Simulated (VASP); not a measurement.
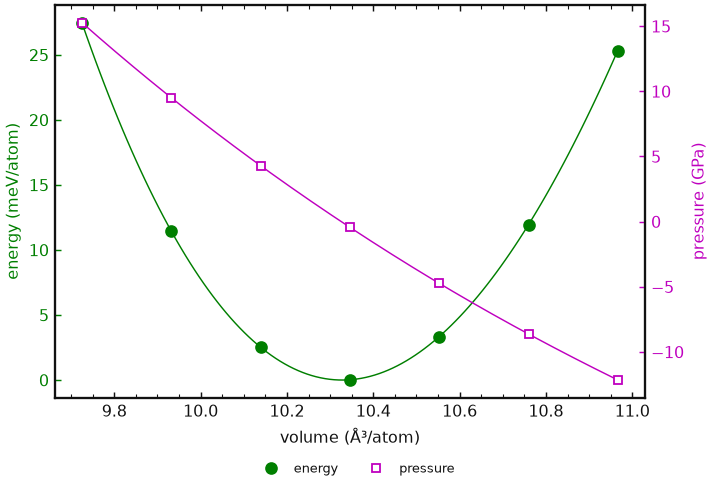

The plot gives the computed energy and pressure against volume for SiC, space group F-43m (No. 216).

Cell as given: a = 3.082 Å, b = 3.082 Å, c = 3.082 Å, α = 60.00°, β = 60.00°, γ = 60.00°; 2 atoms.

Calculation (VASP 6.6.1): plane-wave DFT, no spin polarisation; energies at scaled volumes of the given cell, shape and fractions fixed, counted from the fit's minimum, third-order Birch-Murnaghan fit. Level: r2SCAN.

k mesh 10×10×10; occupations Fermi–Dirac; smearing width 0.05 eV; potentials VASP PAW PBE potentials, recommended; wave cutoff 520 eV.

Give the values behind the plot as a table.

```json
{"volume (Å³/atom)": "9.73", "energy (meV/atom)": "27.47", "pressure (GPa)": "15.27"}
{"volume (Å³/atom)": "9.93", "energy (meV/atom)": "11.46", "pressure (GPa)": "9.51"}
{"volume (Å³/atom)": "10.14", "energy (meV/atom)": "2.53", "pressure (GPa)": "4.29"}
{"volume (Å³/atom)": "10.35", "energy (meV/atom)": "0.02", "pressure (GPa)": "-0.44"}
{"volume (Å³/atom)": "10.55", "energy (meV/atom)": "3.34", "pressure (GPa)": "-4.74"}
{"volume (Å³/atom)": "10.76", "energy (meV/atom)": "11.94", "pressure (GPa)": "-8.63"}
{"volume (Å³/atom)": "10.97", "energy (meV/atom)": "25.33", "pressure (GPa)": "-12.16"}
```

Wall time of the runs with 2 atoms in the input: r2SCAN equation of state (7 runs), 19 s to 2.4 min each; r2SCAN single point, 29 s. They ran on one MPI rank of Intel Xeon Platinum 8488C (Sapphire Rapids). Launch command: `mpirun -np 1 vasp_std > vasp.out`. This isn't a like-for-like benchmark. The hosts were shared, so the times are rough.
